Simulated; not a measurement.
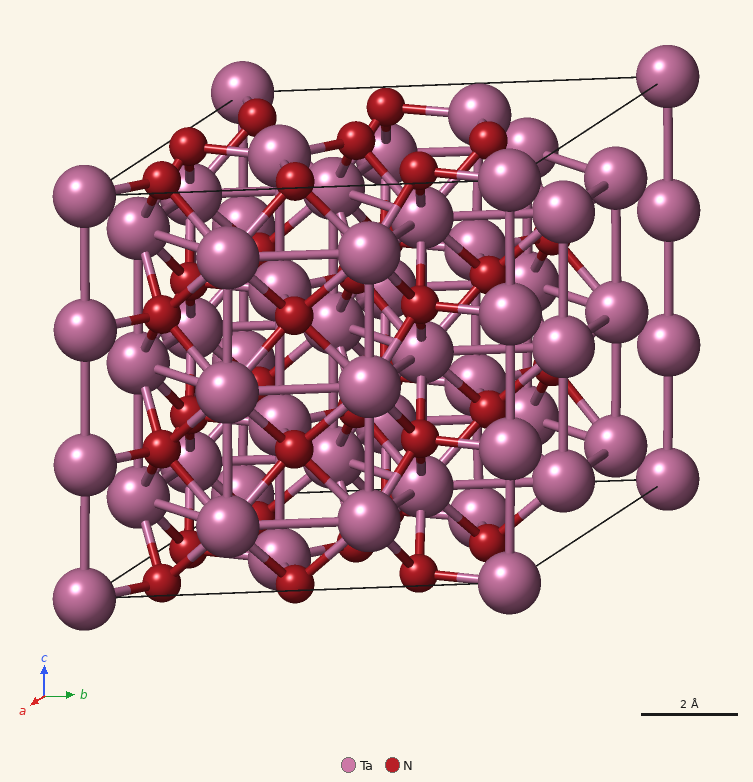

**Figure 1.** The structure as given in the input (ball-and-stick view of the cell of the calculation, seen slightly off an axis). An atom can appear more than once, as a periodic image.

## Run report: Ta₂₇N₂₆, single-point calculation (part 1 of 3)

- system: Ta₂₇N₂₆ (defect cell, 53 atoms in the cell)
- method: DFT PBE, scalar-relativistic, plane waves, PAW, spin-polarised

The structure derives from an entry of the Crystallography Open Database.

## The input
```yaml
crystal:
  lattice:
    - [7.7865, 4.495538, 0.0]
    - [-7.7865, 4.495538, 0.0]
    - [0.0, 0.0, 8.724]
  atoms:
    - { symbol: Ta, position: [0.0036979572, -0.0030712091, 8.94596e-05] }
    - { symbol: Ta, position: [0.0020192406, -0.0013827485, 0.3327854696] }
    - { symbol: Ta, position: [0.002039813, -0.0014003059, 0.6674026845] }
    - { symbol: Ta, position: [0.3259918785, 0.6746344242, 0.0002034309] }
    - { symbol: Ta, position: [0.332461618, 0.668110742, 0.3322660519] }
    - { symbol: Ta, position: [0.3324795772, 0.6680908327, 0.6681530098] }
    - { symbol: Ta, position: [0.6691460958, 0.3314256909, 0.0002337126] }
    - { symbol: Ta, position: [0.6684487674, 0.3321413117, 0.3334887056] }
    - { symbol: Ta, position: [0.6684602362, 0.3321279722, 0.6669753488] }
    - { symbol: Ta, position: [0.3349274187, 0.3337587794, 0.1662178421] }
    - { symbol: Ta, position: [0.334425644, 0.3337990035, 0.5001302929] }
    - { symbol: Ta, position: [0.334899408, 0.3337293454, 0.8340524475] }
    - { symbol: Ta, position: [0.6668779855, -0.0014879411, 0.1664857138] }
    - { symbol: Ta, position: [0.6682020653, -0.0011508613, 0.5002090361] }
    - { symbol: Ta, position: [0.6668626774, -0.0015156762, 0.8339455376] }
    - { symbol: Ta, position: [0.0028855629, 0.6661743068, 0.1676466737], spin: 0.2 }
    - { symbol: Ta, position: [0.0003199542, 0.666281378, 0.5001654687] }
    - { symbol: Ta, position: [0.0028538449, 0.6660783302, 0.8326824066], spin: 0.2 }
    - { symbol: Ta, position: [0.3344449948, 0.9977152983, 0.1676456367], spin: 0.2 }
    - { symbol: Ta, position: [0.334292966, 1.0002512262, 0.5001594148] }
    - { symbol: Ta, position: [0.3345244748, 0.9977317015, 0.8326614957], spin: 0.2 }
    - { symbol: Ta, position: [0.6668547963, 0.6656615475, 0.1662121028] }
    - { symbol: Ta, position: [0.6667913964, 0.6661806914, 0.5001475987] }
    - { symbol: Ta, position: [0.6668949682, 0.6656822807, 0.8341056518] }
    - { symbol: Ta, position: [0.0021433251, 0.3337431009, 0.1664969766] }
    - { symbol: Ta, position: [0.0017472056, 0.3324251298, 0.5001942769] }
    - { symbol: Ta, position: [0.0021818269, 0.3337602563, 0.8339119987] }
    - { symbol: "N", position: [0.2014350081, 0.7991416759, 0.3377306894] }
    - { symbol: "N", position: [0.2014547746, 0.7991184437, 0.6627101937] }
    - { symbol: "N", position: [0.5380016627, 0.4625883003, 0.0001491307] }
    - { symbol: "N", position: [0.5370767759, 0.4635373799, 0.3334719034] }
    - { symbol: "N", position: [0.5370868853, 0.4635310437, 0.6668681109] }
    - { symbol: "N", position: [0.8708791607, 0.1297582261, 0.0001598268] }
    - { symbol: "N", position: [0.870917888, 0.1296966799, 0.3330407273] }
    - { symbol: "N", position: [0.8709322957, 0.1296878075, 0.6672970711] }
    - { symbol: "N", position: [0.2659253836, 0.1289728674, 0.000136322] }
    - { symbol: "N", position: [0.2641472164, 0.132072053, 0.3335402512] }
    - { symbol: "N", position: [0.2641595517, 0.1320701632, 0.6667192122] }
    - { symbol: "N", position: [0.590550454, 0.7933310993, 0.000170483] }
    - { symbol: "N", position: [0.5950474761, 0.7965610147, 0.3331132111] }
    - { symbol: "N", position: [0.5950645758, 0.7965583677, 0.6672248038] }
    - { symbol: "N", position: [-0.0665940233, 0.4665327543, 0.0002353384] }
    - { symbol: "N", position: [-0.0698037554, 0.4632978681, 0.3342994528] }
    - { symbol: "N", position: [-0.069793738, 0.4632918917, 0.6661354135] }
    - { symbol: "N", position: [0.2072719235, 0.4100615944, 0.0001698023] }
    - { symbol: "N", position: [0.204043233, 0.4055423832, 0.3331356408] }
    - { symbol: "N", position: [0.2040426058, 0.4055282615, 0.6671813043] }
    - { symbol: "N", position: [0.5340474876, 0.0671894062, 0.0002139899] }
    - { symbol: "N", position: [0.5373140378, 0.0703929736, 0.3342998078] }
    - { symbol: "N", position: [0.53732017, 0.0703817966, 0.6660941177] }
    - { symbol: "N", position: [0.8716681344, 0.7347120167, 0.0001400523] }
    - { symbol: "N", position: [0.8685203704, 0.7364774351, 0.3335751869] }
    - { symbol: "N", position: [0.868527112, 0.7364659596, 0.6666946012] }
magnetization:
  spin_polarized: true
basis:
  ecutwfc: 420
  fft_grid_basis: typed
kpoints:
  mp_grid: { grid: [3, 3, 2] }
hamiltonian:
  xc: pbe
  pseudopotentials: { kind: paw }
scf:
  occupations: { method: gaussian, width: 0.05 }
output:
  forces: true
  stress: false
  eigenvalues: true
  bader: true
  write_density: true
  volumetric_format: npy
  populations: true
```

Run on 8 threads of Intel Xeon (Granite Rapids), 32 GiB of memory available, shared host.

Launch command:
```bash
dft run input.yaml --threads 8 --pin off --max-ram 16384MiB --backend cpu --events-out ev --progress --plain --runs-dir out
```

## What the program printed
```
Engine: dft, x86_64-unknown-linux-gnu
Pseudopotentials: kind: paw
Pseudopotential: Ta, paw, valence charge 13, recommended cutoff 420 eV (normal), Ta.paw
Pseudopotential: N, paw, valence charge 5, recommended cutoff 420 eV (normal), N.paw
Functional definition: PBE
  parameter kappa = 0.804
  parameter beta = 0.06672455060314922
  exchange = pbe_x(kappa = kappa, mu = beta*pi^2/3)
  correlation = pbe_c(beta = beta)
Crystal: 53 atoms, lattice volume = 610.759 Å³
Basis set: ecut = 420 eV, 11873 PW (Γ), exchange–correlation on 128×128×120 points (8 copies of the dense FFT grid, shifted against one another)
Bands: 294, of which v1, the nominal top of the filled ones, is band 241 counted from 1 (240 counted from 0)
Symmetry: 1 space group operations
Space group: P1 (ITA 1), of the structure as read, at distance tolerance 8.5e-5 Å
Magnetic group: BNS 1.1 (UNI 1), of the structure as read, at distance tolerance 8.5e-5 Å
k-points: 10 of 18 (time reversal used)
Non-local potential: Ta, projectors of the file, l = 0: 3, l = 1: 2, l = 2: 2, l = 3: 1
Non-local potential: N, projectors of the file, l = 0: 2, l = 1: 2, l = 2: 1
PAW form: soft (Blöchl's): semilocal exchange-correlation on the pseudo side does not see the compensation charge
PAW one-centre angular grid: Ta, 590 points (default); XC on 64 Gauss nodes
PAW one-centre angular grid: N, 110 points (default); XC on 64 Gauss nodes
Initial density: superposition of atomic densities (chi_scale 0.1, normalization cell, long waves kept (reshape's long-wave potential 0.22 eV rms))
Starting moments: Σ|m| = 0.8 μB on 4 of 53 sites
Initial wavefunctions: pseudopotential atomic-orbital guess
Functional: x = pbe(κ = 0.804, μ = 0.2195149727645171), c = pbe(β = 0.06672455060314922)
SCF iter   1: F=—  HF=-278222.838270 eV  |F-HF|=—  |Δ(HF+E_count)|=         —  Δρ=3.53e-2 (↑3.53e-2 ↓3.52e-2)  dr2=5.32e1  dr2_m=1.71e-2  M=0.117 μB ∫|m|=0.179 μB  β_m=0.30  ethr=3.10e-3  ⟨swp⟩=5.7  Hψ=21685  notcnv=0  defer=357
Mixer restart at iter 1: flushing history
preconditioner: auto → Kerker (q_TF=auto, 2.622 Å⁻¹)  [metal: Δε(μ)=0.016 eV  Ē_g=9.773 eV  σ=0.050 eV  W_gap=0.18  n_scr=198 (ndim 8)  ℏωp=24.5 eV  f_vac=0.000  D(μ)=14.50/eV (n_scr^D=82)]
spin=Collinear: Kerker preconditioning applied to the charge; magnetization (m = ρ↑ − ρ↓) channel mixes plain (no charge-response kernel on spin).
SCF iter   2: F=—  HF=-278217.036060 eV  |F-HF|=—  |Δ(HF+E_count)|=    5.80e0  Δρ=2.24e-2 (↑2.24e-2 ↓2.24e-2)  dr2=2.20e1  dr2_m=8.93e-3  M=0.091 μB ∫|m|=0.156 μB  β_m=0.51  ethr=3.10e-3  ⟨swp⟩=2.0  Hψ=8920  notcnv=0  defer=921
SCF iter   3: F=—  HF=-278214.773789 eV  |F-HF|=—  |Δ(HF+E_count)|=    2.26e0  Δρ=8.13e-3 (↑8.03e-3 ↓8.13e-3)  dr2=2.96e0  dr2_m=7.02e-4  M=0.073 μB ∫|m|=0.104 μB  β_m=0.68  ethr=3.10e-3  ⟨swp⟩=2.8  Hψ=8168  notcnv=0  defer=927
SCF iter   4: F=—  HF=-278214.484020 eV  |F-HF|=—  |Δ(HF+E_count)|=   2.90e-1  Δρ=1.80e-3 (↑1.80e-3 ↓1.79e-3)  dr2=1.91e-1  dr2_m=1.05e-5  M=0.057 μB ∫|m|=0.068 μB  β_m=0.80  ethr=6.15e-4  ⟨swp⟩=2.9  Hψ=7542  notcnv=0  defer=915
SCF iter   5: F=—  HF=-278214.501397 eV  |F-HF|=—  |Δ(HF+E_count)|=   1.74e-2  Δρ=9.05e-4 (↑9.05e-4 ↓8.86e-4)  dr2=3.21e-2  dr2_m=4.02e-6  M=0.046 μB ∫|m|=0.053 μB  β_m=0.90  ethr=3.97e-5  ⟨swp⟩=2.0  Hψ=7166  notcnv=0  defer=915
SCF iter   6: F=—  HF=-278214.503129 eV  |F-HF|=—  |Δ(HF+E_count)|=   1.73e-3  Δρ=4.05e-4 (↑4.05e-4 ↓3.87e-4)  dr2=6.52e-3  dr2_m=2.93e-6  M=0.039 μB ∫|m|=0.045 μB  β_m=0.95  ethr=6.68e-6  ⟨swp⟩=2.0  Hψ=8628  notcnv=0  defer=915
SCF iter   7: F=—  HF=-278214.502514 eV  |F-HF|=—  |Δ(HF+E_count)|=   6.16e-4  Δρ=2.08e-4 (↑1.98e-4 ↓2.08e-4)  dr2=3.02e-3  dr2_m=1.17e-6  M=0.033 μB ∫|m|=0.037 μB  β_m=0.84  ethr=1.36e-6  ⟨swp⟩=2.0  Hψ=8468  notcnv=0  defer=915
SCF iter   8: F=—  HF=-278214.502366 eV  |F-HF|=—  |Δ(HF+E_count)|=   1.47e-4  Δρ=9.36e-5 (↑7.59e-5 ↓9.36e-5)  dr2=9.10e-4  dr2_m=9.95e-7  M=0.029 μB ∫|m|=0.033 μB  β_m=0.92  ethr=6.29e-7  ⟨swp⟩=2.0  Hψ=7260  notcnv=0  defer=915
SCF iter   9: F=—  HF=-278214.502333 eV  |F-HF|=—  |Δ(HF+E_count)|=   3.32e-5  Δρ=4.18e-5 (↑3.64e-5 ↓4.18e-5)  dr2=5.54e-5  dr2_m=8.00e-7  M=0.025 μB ∫|m|=0.028 μB  β_m=0.88  ethr=1.89e-7  ⟨swp⟩=2.0  Hψ=6789  notcnv=0  defer=915
SCF iter  10: F=—  HF=-278214.502339 eV  |F-HF|=—  |Δ(HF+E_count)|=   5.90e-6  Δρ=1.67e-5 (↑1.67e-5 ↓1.51e-5)  dr2=5.13e-6  dr2_m=6.05e-7  M=0.021 μB ∫|m|=0.024 μB  β_m=0.86  ethr=1.15e-8  ⟨swp⟩=2.0  Hψ=8528  notcnv=0  defer=915
SCF iter  11: F=—  HF=-278214.502340 eV  |F-HF|=—  |Δ(HF+E_count)|=   8.76e-7  Δρ=1.13e-5 (↑1.13e-5 ↓8.71e-6)  dr2=9.37e-7  dr2_m=4.52e-7  M=0.018 μB ∫|m|=0.021 μB  β_m=0.93  ethr=1.07e-9  ⟨swp⟩=2.0  Hψ=8688  notcnv=0  defer=915
SCF iter  12: F=—  HF=-278214.502342 eV  |F-HF|=—  |Δ(HF+E_count)|=   1.51e-6  Δρ=8.37e-6 (↑8.37e-6 ↓7.82e-6)  dr2=2.86e-7  dr2_m=3.04e-7  M=0.015 μB ∫|m|=0.017 μB  β_m=0.96  ethr=1.95e-10  ⟨swp⟩=2.7  Hψ=10550  notcnv=0  defer=915
SCF iter  13: F=—  HF=-278214.502343 eV  |F-HF|=—  |Δ(HF+E_count)|=   1.40e-6  Δρ=6.00e-6 (↑5.16e-6 ↓6.00e-6)  dr2=1.31e-7  dr2_m=1.61e-7  M=0.011 μB ∫|m|=0.012 μB  β_m=0.98  ethr=5.94e-11  ⟨swp⟩=3.0  Hψ=11513  notcnv=0  defer=915
SCF iter  14: F=—  HF=-278214.502344 eV  |F-HF|=—  |Δ(HF+E_count)|=   1.19e-6  Δρ=3.27e-6 (↑3.27e-6 ↓2.75e-6)  dr2=9.45e-8  dr2_m=4.23e-8  M=0.006 μB ∫|m|=0.006 μB  β_m=0.99  ethr=2.72e-11  ⟨swp⟩=3.6  Hψ=13179  notcnv=0  defer=915
SCF iter  15: F=—  HF=-278214.502345 eV  |F-HF|=—  |Δ(HF+E_count)|=   4.00e-7  Δρ=1.14e-6 (↑1.14e-6 ↓7.79e-7)  dr2=5.26e-8  dr2_m=1.94e-9  M=0.001 μB ∫|m|=0.001 μB  β_m=0.99  ethr=1.96e-11  ⟨swp⟩=3.7  Hψ=12665  notcnv=0  defer=915
SCF iter  16: F=-278214.502345 eV  HF=-278214.502345 eV  |F-HF|=2.04e-9  |Δ(HF+E_count)|=   1.44e-8  Δρ=3.06e-7 (↑2.78e-7 ↓3.06e-7)  dr2=3.04e-9  dr2_m=6.08e-11  M=0.000 μB ∫|m|=0.000 μB  ethr=1.09e-11  ⟨swp⟩=11.6  Hψ=27897  notcnv=0
SCF 1 converged in 16 iterations: F = -278214.502345 eV  dr2 = 3.04e-9
  greatest PAW one-centre occupation: 1.000 electrons in one spin orbital (limit 2), on the Ta atom at site 7 (counted from 0), in its partial waves of l = 0
```

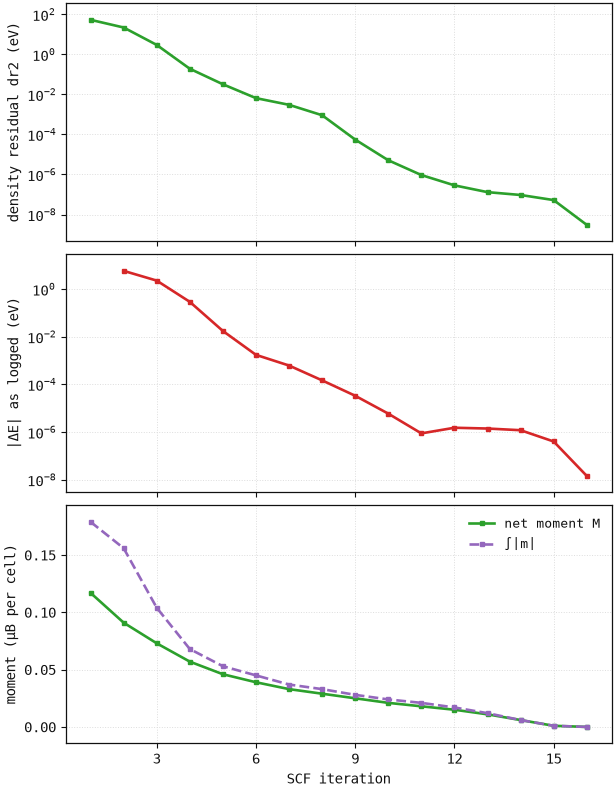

**Figure 2.** Convergence of the self-consistent field: density residual dr2, size of the energy change and magnetic moment against the SCF iteration. The residual falls at every step. The net moment goes from 0.1 to 0.0 μB per cell, and ∫|m| falls to zero.

```
WARN: the starting moments were not kept: the SCF closed with an absolute magnetisation of 2.9e-4 μB, where they sum to 0.8 μB in size (4 sites). That is at most 0.1 of that sum. Measured as dr2_m measures the in/out step, that magnetisation stands 3.2e-9 eV from none, at or under the dr2_threshold of 1.0e-7 eV: it is no larger than a step whose dr2_m would equal this threshold. The system may hold no moment; this SCF shows only that its start led to no more than that. To try another start: raise the starting moments (crystal.atoms[].spin, magnetization.per_species, magnetization.initial_magnetization, or on a non-collinear deck that types none of these the spinor_matrix: blocks that start its atoms; where the total moment is fixed, keep their sum and leave initial_magnetization as it is; typed ones take the place of any that the run laid by itself, positive ones on a crystal's lanthanoids without a Hubbard term where scf.initial_density.shell_occupations: [] is typed) or, if the notice of its spin-set hold's release reads "site moments contracting" or "site moments show no strong build", lengthen the hold (scf.mixing.spin_hold: { on: { confirm: 4 } }). Each may lead to a state that holds a moment. A second SCF, from the converged charge density, with the starting moments and any scf.initial_density.shell_occupations laid on it anew, would have followed, and was not run: the deck does not ask for one (magnetization.retry_lost_moments is false, the default). To let it run, set magnetization.retry_lost_moments: true and run the deck again, where that key's refused combinations let it; where memory then withholds it, that run's warning says so.
SCF converged after 16 iterations
Magnetization: 0.0003 μB (240.5001 up, 240.4999 down)
Absolute magnetization: 0.0003 μB (∫|ρ↑−ρ↓|, with the PAW one-centre terms)
Spin contamination: 0.0000 ħ² per cell (⟨S²⟩ above its minimum at these occupations)
Per-site moments (μB) at R_I (Å): [(4.105860325196093e-7, 0.8422292225547742), (2.379837552689832e-7, 0.8419881282844194), (2.4019208448019544e-7, 0.84196166017439), (1.104128223264898e-5, 0.8512358778691936), (-7.750066822799658e-7, 0.8419405083358994), (-7.804229002743516e-7, 0.8419222044046581), (2.940958502204514e-6, 0.8425122425580014), (1.585250919975036e-6, 0.8407206366386987), (1.5818960873566931e-6, 0.8407163839200679), (6.095564817156694e-7, 0.8904174600516204), (6.206806374340351e-7, 0.8899910277761055), (6.095376491937441e-7, 0.8905574316577708), (1.4061208448472027e-7, 0.8894301438828001), (9.987331783718734e-7, 0.8894722590881392), (1.4064021361050784e-7, 0.8894405971708574), (1.6452819883012628e-5, 0.8870158101819275), (1.5104623635601816e-6, 0.8793870159695144), (1.6496266234118982e-5, 0.8871315837043668), (1.6450863953070946e-5, 0.8869681612706672), (1.5124400609420473e-6, 0.8793597575154004), (1.6475623303934495e-5, 0.8870682295386323), (6.10519934504189e-7, 0.8904114229229634), (6.204591471792374e-7, 0.8899060422486237), (6.090564384513008e-7, 0.8904257138391014), (1.3879192278346206e-7, 0.8894255104623002), (9.997071701618685e-7, 0.8895109624762153), (1.3640375848339099e-7, 0.8896110096982185), (-1.1857398416943957e-8, 0.8419405083358994), (-1.413428729458776e-8, 0.8419222044046581), (8.811237347536851e-8, 0.8425122425580014), (2.296887730357886e-7, 0.8439929457991804), (2.2973407883582316e-7, 0.8440198928945305), (1.2504736177795755e-6, 0.853243894709072), (5.584552584742358e-7, 0.8421071456270235), (5.598978047436382e-7, 0.8421544263896382), (3.896256371661603e-7, 0.8422635686094423), (1.9635407397605932e-6, 0.8419881282844194), (1.9630819779541894e-6, 0.84196166017439), (1.7636230718782672e-6, 0.8512358778691936), (8.552990041928388e-7, 0.8434791431601628), (8.528482881551953e-7, 0.8434766697153712), (2.3216331645220124e-6, 0.8488564037587593), (2.9966521036934075e-7, 0.8407206366386987), (3.0057428799696195e-7, 0.8407163839200679), (1.7630427339402737e-6, 0.851278038816435), (8.544790402255266e-7, 0.8434243140478197), (8.53640476343639e-7, 0.8434061696303113), (2.3201943083976726e-6, 0.8487807851214071), (2.9887932426218425e-7, 0.8407233072661867), (3.010391808443808e-7, 0.8407173032851475), (3.8752115444479926e-7, 0.8422292225547742), (1.9627346033721225e-6, 0.8420280739316921), (1.9616392816881385e-6, 0.8420082720381058)]
Free energy (F): -278214.502345 eV
Harris-Foulkes:  -278214.502345 eV  (|F-HF|=2.04e-9)
Internal energy: -278214.483739 eV  (E = F + TS)
E sigma→0 (E₀):  -278214.493042 eV
Entropy (-TS):   -0.018606 eV (-0.351 meV/atom)
Fermi energy:    19.507944 eV
--- Per-component energies (eV) ---
  E_band       = -2040.021923
  E_kinetic    = 13353.208329
  E_local      = -18381.927655  (includes V_loc(G=0)·N_el)
  E_nonlocal   = 1576.748059
  E_hartree    = 6257.643620
  E_xc         = -7490.986983
  E_vxc        = -7537.197017  (∫ρ·V_xc dr)
  E_paw        = -230030.232463  (= ΣΔE_a)
  E_vpaw       = -3566.149008  (= ΣTr[D̂ρ^β])
  E_aug_tail   = 0.007665  (compensation charges beyond the density's cutoff)
  E_ewald      = -43498.944312
  E_smearing   = -0.018606  (= −TS)
  E_closure    = 0.000000  (closes the sum)
  Σ components = -278214.502345   (vs F -278214.502345, Δ=0.00e0)
```

Cost: the run behind this (53 atoms in its input) took 2.4 min on 8 threads of Intel Xeon 6975P-C (Granite Rapids). The machine was shared with other jobs. The program was a development build.
